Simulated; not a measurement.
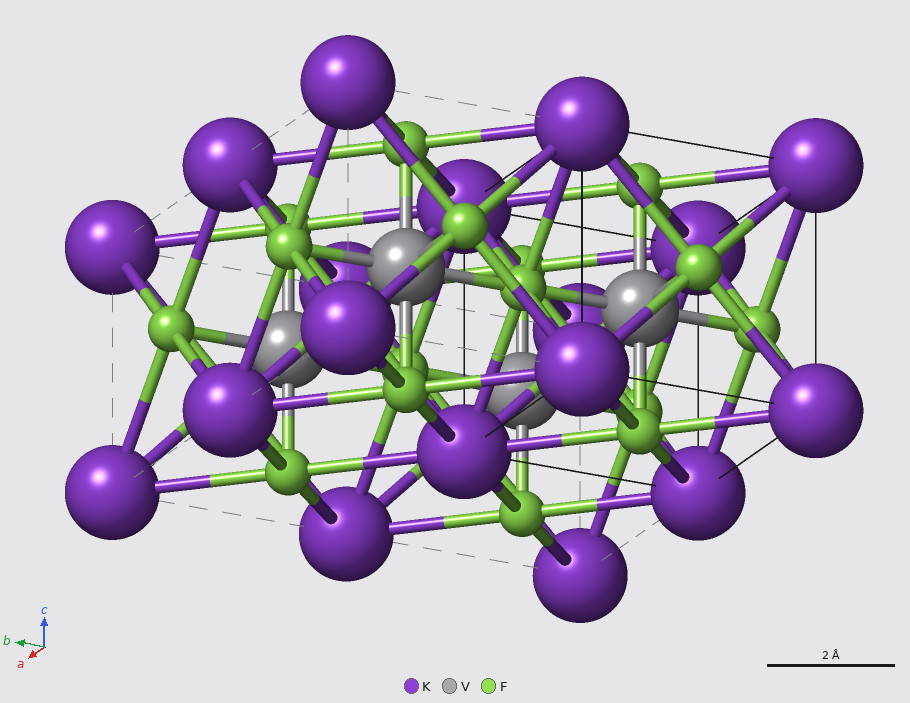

Ball-and-stick drawing of the structure, looking from a general direction. The conventional unit cell (solid box) is repeated to 2×2×1 cells.

Notes on the structure:

Formula: KVF3. It belongs to space group Pm-3m (No. 221) and has a primitive cubic lattice. This arrangement goes by the name cubic perovskite. With Z = 1, the cell contains 1 K, 1 V, 3 F. About every K there are twelve F in a cuboctahedral arrangement at about 2.9 Å. Each V is bonded to six F in an octahedral arrangement at about 2.1 Å. F is coordinated by four K and two V in a distorted octahedral arrangement (about 2.9 Å to K, 2.1 Å to V). The bonds build a three-dimensional framework.

It goes back to a structure listed in the Materials Project. Earlier steps of the study may have refined or changed the cell and positions. It went into a calculation with the program.

Cost: the PBE single point behind this (5 atoms in its input) took 16 s of wall time on one thread of AMD EPYC 7571. The host was shared, so the time is rough. The program was a development build.
